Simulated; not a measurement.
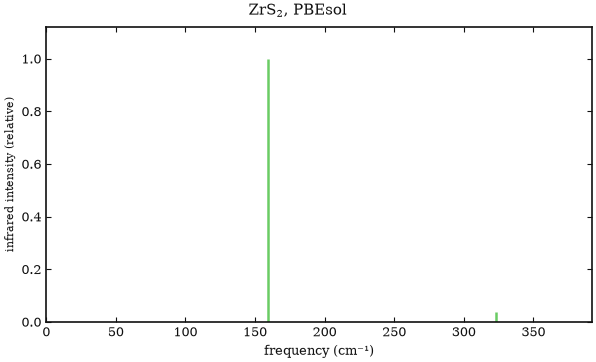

The plot gives the computed infrared spectrum of the zone-centre phonons for ZrS₂, space group P-3m1 (No. 164). The spectrum is scaled to its strongest line. These are zero-field (TO) frequencies; inactive modes don't show.

Structure:
```xyz
3
Lattice="3.6274 0.0000 0.0000 -1.8137 3.1414 0.0000 0.0000 0.0000 5.8875" Properties=species:S:1:pos:R:3 pbc="T T T"
Zr    0.0000    0.0000    0.0000
S     0.0000    2.0943    1.4531
S     1.8137    1.0471    4.4344
```

Computed with an electronic-structure code: infrared-active and silent optical phonons at the zone centre of an insulator with atoms at rest in the given cell, intensity summed over the level, zero macroscopic field, imaginary frequencies are negative; PAW. Level: PBEsol, no spin polarisation.

| setting | value |
| --- | --- |
| wave cutoff | 420 eV |
| k mesh | 12×12×6 |
| occupations | fixed |
| pressure | 0 GPa |

Which are the strongest infrared lines?

Answer. The strongest infrared line is at 159.2 cm⁻¹, and no other reaches 6 % of it.

The computed values:

```tsv
frequency (cm⁻¹)	degeneracy	infrared ((D/Å)²/amu)
159.2	2	60
250.0	2	0
312.5	1	0
323.2	1	2.32
```

Time and hardware: the PBEsol phonon run behind this took 1.9 min of wall time on one thread of AMD EPYC 9R45 (Zen 5), with a peak memory of 1.4 GiB. Launch command: `dft run input.yaml --threads 1 --pin off --max-ram 3072MiB --backend cpu --events-out ev --progress --plain --runs-dir out`. The host was shared, so the time is rough. The program was a development build.
